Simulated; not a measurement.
Run report: NiTe, single-point calculation

System: NiTe (P6₃/mmc, 8 atoms in the cell).
Method: DFT LDA+U+J, spin-orbit coupling, plane waves, PAW, U = 6 eV, J = 0.7 eV on Ni atom 1 d; U = 6 eV, J = 0.7 eV on Ni atom 2 d; U = 6 eV, J = 0.7 eV on Ni atom 5 d; U = 6 eV, J = 0.7 eV on Ni atom 6 d.

The structure derives from an entry of the Crystallography Open Database. The run did not end well. It belongs to a series of runs on one base structure; here: canted directions free.

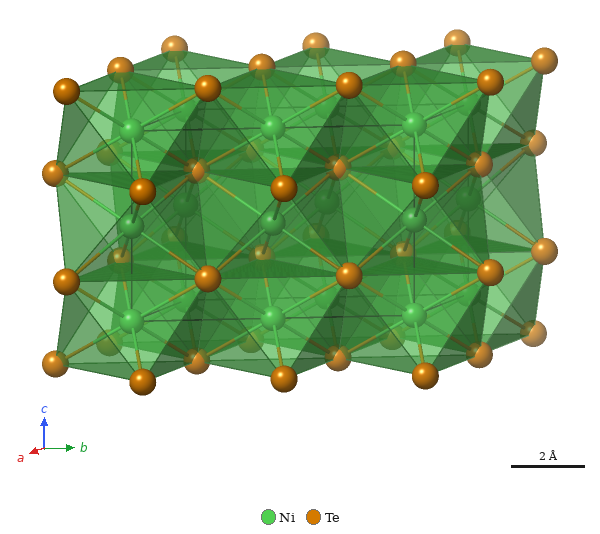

The structure (polyhedral view of the cell of the calculation, seen slightly off an axis; polyhedra are completed across the faces of the cell).

Input file
```yaml
crystal:
  lattice:
    - [3.95699875, 0.0, 0.0]
    - [-3.95699876, 6.85372288, 0.0]
    - [0.0, 0.0, 5.35399979]
  atoms:
    - { symbol: Ni, position: [0.0, 0.0, 0.0], spin: 2.0, spin_axis: [0.0, 0.0, 1.0] }
    - { symbol: Ni, position: [0.0, 0.0, 0.5], spin: 2.0, spin_axis: [0.866025, 0.0, 0.5] }
    - { symbol: Te, position: [0.3333333333, 0.3333333334, 0.25] }
    - { symbol: Te, position: [0.6666666667, 0.1666666666, 0.75] }
    - { symbol: Ni, position: [0.0, 0.5, 0.0], spin: 2.0, spin_axis: [0.0, 0.0, 1.0] }
    - { symbol: Ni, position: [0.0, 0.5, 0.5], spin: 2.0, spin_axis: [0.866025, 0.0, 0.5] }
    - { symbol: Te, position: [0.3333333333, 0.8333333333, 0.25] }
    - { symbol: Te, position: [0.6666666667, 0.6666666666, 0.75] }
basis:
  ecutwfc: 420
  ecutrho_ratio: 4
kpoints:
  mp_grid: { grid: [6, 6, 4] }
hamiltonian:
  xc: lda
  hubbard:
    sites:
      - { site: 0, l: d, u: 6.0, j: 0.7, starting_ns: [{ occupation_matrix: s0 }] }
      - { site: 1, l: d, u: 6.0, j: 0.7, starting_ns: [{ occupation_matrix: s1 }] }
      - { site: 4, l: d, u: 6.0, j: 0.7, starting_ns: [{ occupation_matrix: s4 }] }
      - { site: 5, l: d, u: 6.0, j: 0.7, starting_ns: [{ occupation_matrix: s5 }] }
    occupation_matrices:
      s0:
        spinor_matrix:
          - [[0.97, 0.0], [0.0, 0.0], [0.0, 0.0], [0.0, 0.0], [0.0, 0.0], [0.0, 0.0], [0.0, 0.0], [0.0, 0.0], [0.0, 0.0], [0.0, 0.0]]
          - [[0.0, 0.0], [0.97, 0.0], [0.0, 0.0], [0.0, 0.0], [0.0, 0.0], [0.0, 0.0], [0.0, 0.0], [0.0, 0.0], [0.0, 0.0], [0.0, 0.0]]
          - [[0.0, 0.0], [0.0, 0.0], [0.97, 0.0], [0.0, 0.0], [0.0, 0.0], [0.0, 0.0], [0.0, 0.0], [0.0, 0.0], [0.0, 0.0], [0.0, 0.0]]
          - [[0.0, 0.0], [0.0, 0.0], [0.0, 0.0], [0.97, 0.0], [0.0, 0.0], [0.0, 0.0], [0.0, 0.0], [0.0, 0.0], [0.0, 0.0], [0.0, 0.0]]
          - [[0.0, 0.0], [0.0, 0.0], [0.0, 0.0], [0.0, 0.0], [0.97, 0.0], [0.0, 0.0], [0.0, 0.0], [0.0, 0.0], [0.0, 0.0], [0.0, 0.0]]
          - [[0.0, 0.0], [0.0, 0.0], [0.0, 0.0], [0.0, 0.0], [0.0, 0.0], [0.97, 0.0], [0.0, 0.0], [-0.00073, 0.0], [-0.00061, 0.0], [0.0, 0.0]]
          - [[0.0, 0.0], [0.0, 0.0], [0.0, 0.0], [0.0, 0.0], [0.0, 0.0], [0.0, 0.0], [0.42266, 0.0], [0.0, 0.0], [0.0, 0.0], [-0.46946, 0.0]]
          - [[0.0, 0.0], [0.0, 0.0], [0.0, 0.0], [0.0, 0.0], [0.0, 0.0], [-0.00073, 0.0], [0.0, 0.0], [0.4127, 0.0], [-0.46781, 0.0], [0.0, 0.0]]
          - [[0.0, 0.0], [0.0, 0.0], [0.0, 0.0], [0.0, 0.0], [0.0, 0.0], [-0.00061, 0.0], [0.0, 0.0], [-0.46781, 0.0], [0.5773, 0.0], [0.0, 0.0]]
          - [[0.0, 0.0], [0.0, 0.0], [0.0, 0.0], [0.0, 0.0], [0.0, 0.0], [0.0, 0.0], [-0.46946, 0.0], [0.0, 0.0], [0.0, 0.0], [0.56734, 0.0]]
      s1:
        spinor_matrix:
          - [[0.97, 0.0], [0.0, 0.0], [0.00018, 0.0], [-0.00015, 0.0], [0.0, 0.0], [0.0, 0.0], [0.0, 0.0], [-0.00032, 0.0], [0.00026, 0.0], [0.0, 0.0]]
          - [[0.0, 0.0], [0.83316, 0.0], [0.0, 0.0], [0.0, 0.0], [0.11736, 0.0], [0.0, 0.0], [0.23701, 0.0], [0.0, 0.0], [0.0, 0.0], [-0.20328, 0.0]]
          - [[0.00018, 0.0], [0.0, 0.0], [0.83067, 0.0], [0.11695, 0.0], [0.0, 0.0], [-0.00032, 0.0], [0.0, 0.0], [0.24132, 0.0], [-0.20257, 0.0], [0.0, 0.0]]
          - [[-0.00015, 0.0], [0.0, 0.0], [0.11695, 0.0], [0.87183, 0.0], [0.0, 0.0], [0.00026, 0.0], [0.0, 0.0], [-0.20257, 0.0], [0.17004, 0.0], [0.0, 0.0]]
          - [[0.0, 0.0], [0.11736, 0.0], [0.0, 0.0], [0.0, 0.0], [0.86934, 0.0], [0.0, 0.0], [-0.20328, 0.0], [0.0, 0.0], [0.0, 0.0], [0.17436, 0.0]]
          - [[0.0, 0.0], [0.0, 0.0], [-0.00032, 0.0], [0.00026, 0.0], [0.0, 0.0], [0.97, 0.0], [0.0, 0.0], [0.00055, 0.0], [-0.00046, 0.0], [0.0, 0.0]]
          - [[0.0, 0.0], [0.23701, 0.0], [0.0, 0.0], [0.0, 0.0], [-0.20328, 0.0], [0.0, 0.0], [0.55949, 0.0], [0.0, 0.0], [0.0, 0.0], [0.35209, 0.0]]
          - [[-0.00032, 0.0], [0.0, 0.0], [0.24132, 0.0], [-0.20257, 0.0], [0.0, 0.0], [0.00055, 0.0], [0.0, 0.0], [0.55202, 0.0], [0.35086, 0.0], [0.0, 0.0]]
          - [[0.00026, 0.0], [0.0, 0.0], [-0.20257, 0.0], [0.17004, 0.0], [0.0, 0.0], [-0.00046, 0.0], [0.0, 0.0], [0.35086, 0.0], [0.67548, 0.0], [0.0, 0.0]]
          - [[0.0, 0.0], [-0.20328, 0.0], [0.0, 0.0], [0.0, 0.0], [0.17436, 0.0], [0.0, 0.0], [0.35209, 0.0], [0.0, 0.0], [0.0, 0.0], [0.66801, 0.0]]
      s4:
        spinor_matrix:
          - [[0.97, 0.0], [0.0, 0.0], [0.0, 0.0], [0.0, 0.0], [0.0, 0.0], [0.0, 0.0], [0.0, 0.0], [0.0, 0.0], [0.0, 0.0], [0.0, 0.0]]
          - [[0.0, 0.0], [0.97, 0.0], [0.0, 0.0], [0.0, 0.0], [0.0, 0.0], [0.0, 0.0], [0.0, 0.0], [0.0, 0.0], [0.0, 0.0], [0.0, 0.0]]
          - [[0.0, 0.0], [0.0, 0.0], [0.97, 0.0], [0.0, 0.0], [0.0, 0.0], [0.0, 0.0], [0.0, 0.0], [0.0, 0.0], [0.0, 0.0], [0.0, 0.0]]
          - [[0.0, 0.0], [0.0, 0.0], [0.0, 0.0], [0.97, 0.0], [0.0, 0.0], [0.0, 0.0], [0.0, 0.0], [0.0, 0.0], [0.0, 0.0], [0.0, 0.0]]
          - [[0.0, 0.0], [0.0, 0.0], [0.0, 0.0], [0.0, 0.0], [0.97, 0.0], [0.0, 0.0], [0.0, 0.0], [0.0, 0.0], [0.0, 0.0], [0.0, 0.0]]
          - [[0.0, 0.0], [0.0, 0.0], [0.0, 0.0], [0.0, 0.0], [0.0, 0.0], [0.97, 0.0], [0.0, 0.0], [-0.00073, 0.0], [-0.00061, 0.0], [0.0, 0.0]]
          - [[0.0, 0.0], [0.0, 0.0], [0.0, 0.0], [0.0, 0.0], [0.0, 0.0], [0.0, 0.0], [0.42266, 0.0], [0.0, 0.0], [0.0, 0.0], [-0.46946, 0.0]]
          - [[0.0, 0.0], [0.0, 0.0], [0.0, 0.0], [0.0, 0.0], [0.0, 0.0], [-0.00073, 0.0], [0.0, 0.0], [0.4127, 0.0], [-0.46781, 0.0], [0.0, 0.0]]
          - [[0.0, 0.0], [0.0, 0.0], [0.0, 0.0], [0.0, 0.0], [0.0, 0.0], [-0.00061, 0.0], [0.0, 0.0], [-0.46781, 0.0], [0.5773, 0.0], [0.0, 0.0]]
          - [[0.0, 0.0], [0.0, 0.0], [0.0, 0.0], [0.0, 0.0], [0.0, 0.0], [0.0, 0.0], [-0.46946, 0.0], [0.0, 0.0], [0.0, 0.0], [0.56734, 0.0]]
      s5:
        spinor_matrix:
          - [[0.97, 0.0], [0.0, 0.0], [0.00018, 0.0], [-0.00015, 0.0], [0.0, 0.0], [0.0, 0.0], [0.0, 0.0], [-0.00032, 0.0], [0.00026, 0.0], [0.0, 0.0]]
          - [[0.0, 0.0], [0.83316, 0.0], [0.0, 0.0], [0.0, 0.0], [0.11736, 0.0], [0.0, 0.0], [0.23701, 0.0], [0.0, 0.0], [0.0, 0.0], [-0.20328, 0.0]]
          - [[0.00018, 0.0], [0.0, 0.0], [0.83067, 0.0], [0.11695, 0.0], [0.0, 0.0], [-0.00032, 0.0], [0.0, 0.0], [0.24132, 0.0], [-0.20257, 0.0], [0.0, 0.0]]
          - [[-0.00015, 0.0], [0.0, 0.0], [0.11695, 0.0], [0.87183, 0.0], [0.0, 0.0], [0.00026, 0.0], [0.0, 0.0], [-0.20257, 0.0], [0.17004, 0.0], [0.0, 0.0]]
          - [[0.0, 0.0], [0.11736, 0.0], [0.0, 0.0], [0.0, 0.0], [0.86934, 0.0], [0.0, 0.0], [-0.20328, 0.0], [0.0, 0.0], [0.0, 0.0], [0.17436, 0.0]]
          - [[0.0, 0.0], [0.0, 0.0], [-0.00032, 0.0], [0.00026, 0.0], [0.0, 0.0], [0.97, 0.0], [0.0, 0.0], [0.00055, 0.0], [-0.00046, 0.0], [0.0, 0.0]]
          - [[0.0, 0.0], [0.23701, 0.0], [0.0, 0.0], [0.0, 0.0], [-0.20328, 0.0], [0.0, 0.0], [0.55949, 0.0], [0.0, 0.0], [0.0, 0.0], [0.35209, 0.0]]
          - [[-0.00032, 0.0], [0.0, 0.0], [0.24132, 0.0], [-0.20257, 0.0], [0.0, 0.0], [0.00055, 0.0], [0.0, 0.0], [0.55202, 0.0], [0.35086, 0.0], [0.0, 0.0]]
          - [[0.00026, 0.0], [0.0, 0.0], [-0.20257, 0.0], [0.17004, 0.0], [0.0, 0.0], [-0.00046, 0.0], [0.0, 0.0], [0.35086, 0.0], [0.67548, 0.0], [0.0, 0.0]]
          - [[0.0, 0.0], [-0.20328, 0.0], [0.0, 0.0], [0.0, 0.0], [0.17436, 0.0], [0.0, 0.0], [0.35209, 0.0], [0.0, 0.0], [0.0, 0.0], [0.66801, 0.0]]
    ns_hold: { iters: 8 }
scf:
  occupations: { method: gaussian, width: 0.05 }
  lower_state_search: "off"
  max_iter: 150
output:
  forces: true
  stress: true
  eigenvalues: true
  populations: true
  hubbard:
    sites:
      - { site: 0, l: d }
      - { site: 1, l: d }
      - { site: 4, l: d }
      - { site: 5, l: d }
  write_density: true
  write_potential: true
  elf: true
  volumetric_format: npy
magnetization:
  noncollinear: true
  spin_orbit: true
```

Command:
```bash
dft run input.yaml --threads 4 --pin off --max-ram 6144MiB --backend cpu --events-out ev --progress --plain --runs-dir out
```

Output
```
Warning: output.stress: scf.convergence.dr2_threshold = 1e-7 eV (the SCF's general default) is looser than the 8e-10 eV advised for a printed stress (1e-10 eV for each atom of the cell: 8). What an SCF threshold leaves in a stress goes as its square root, and in the free energy as the threshold itself, and one threshold admits the most on a small cell: of the crystals measured, under no hybrid functional and no lock of the moments, on runs that ended without the residual-converged pass, on stresses that held no estimate of that error, the worst erred by over 100 MPa in a component at 1e-7 eV an atom and by under 5 at 1e-10. Set scf.convergence.dr2_threshold to 8e-10 eV or tighter. The threshold is an SCF's pass mark: one that does not reach it within its budget of iterations ends unconverged, or closes short of it on a stop that the run arms, and scf.convergence.dr2_threshold's page says what that costs each kind of run
Ni: projections on atomic orbitals take those of the free atom [Ne] 3s2 3p6 3d8 4s2, of charge +0.00 (hamiltonian.pseudopotentials.projection_atoms); the dataset's partial waves leave at most 2.0e-9 of an orbital's norm unspanned inside its sphere
Te: projections on atomic orbitals take those of the free atom [Kr] 4d10 5s2 5p4, of charge +0.00 (hamiltonian.pseudopotentials.projection_atoms); the dataset's partial waves leave at most 2.3e-7 of an orbital's norm unspanned inside its sphere
Engine: dft, aarch64-unknown-linux-gnu
Pseudopotentials: kind: paw_fr
Pseudopotential: Ni, paw_fr, valence charge 18, recommended cutoff 420 eV (normal), Ni.paw#standard-fr
Pseudopotential: Te, paw_fr, valence charge 16, recommended cutoff 420 eV (normal), Te.paw#standard-fr
Functional definition: SPW92
  exchange = slater_x
  correlation = pw_c
Crystal: 8 atoms, lattice volume = 145.201 Å³
Basis set: ecut = 420 eV, 2819 PW (Γ)
Bands: 164, of which v1, the nominal top of the filled ones, is band 136 counted from 1 (135 counted from 0)
Symmetry: 4 space group operations
Magnetic group: BNS 2.4 (UNI 4), of the structure as read, at distance tolerance 5.3e-5 Å
k-points: 76 of 144
Projection manifold: j_resolved (fully-relativistic pseudo-atomic orbitals)
Non-local potential: Ni, projectors of the file, l = 0: 3, l = 1: 4, l = 2: 6, l = 3: 2
Non-local potential: Te, projectors of the file, l = 0: 2, l = 1: 4, l = 2: 4, l = 3: 4
PAW form: soft (Blöchl's): semilocal exchange-correlation on the pseudo side does not see the compensation charge
PAW frozen core: Ni, regenerated for the run's functional, and the local potential with it (the file was generated under x = pbe(κ = 0.804, μ = 0.2195149727645171), c = pbe(β = 0.06672455060314922))
PAW frozen core: Te, regenerated for the run's functional, and the local potential with it (the file was generated under x = pbe(κ = 0.804, μ = 0.2195149727645171), c = pbe(β = 0.06672455060314922))
PAW one-centre angular grid: Ni, 590 points (default); XC on 64 Gauss nodes
PAW one-centre angular grid: Te, 590 points (default); XC on 64 Gauss nodes
Initial density: superposition of atomic densities (chi_scale 0.1, normalization cell)
Starting moments: Σ|m| = 8 μB on 4 of 8 sites
Initial wavefunctions: pseudopotential atomic-orbital guess
Functional: x = slater, c = lda
```

What the run reported

- outcome: stopped at the time limit
- space group (tolerance 0.01 Å): P6₃/mmc (194)
- hardware: 4 threads of Arm Neoverse V2, 24 GiB of memory available, shared host
- wall time: 65 s (CPU time 4.3 min)
- peak memory: 4.1 GiB

The run was cut off by its time limit, so the output is incomplete. Warnings of the run: the SCF threshold is looser than advised for the printed stress.
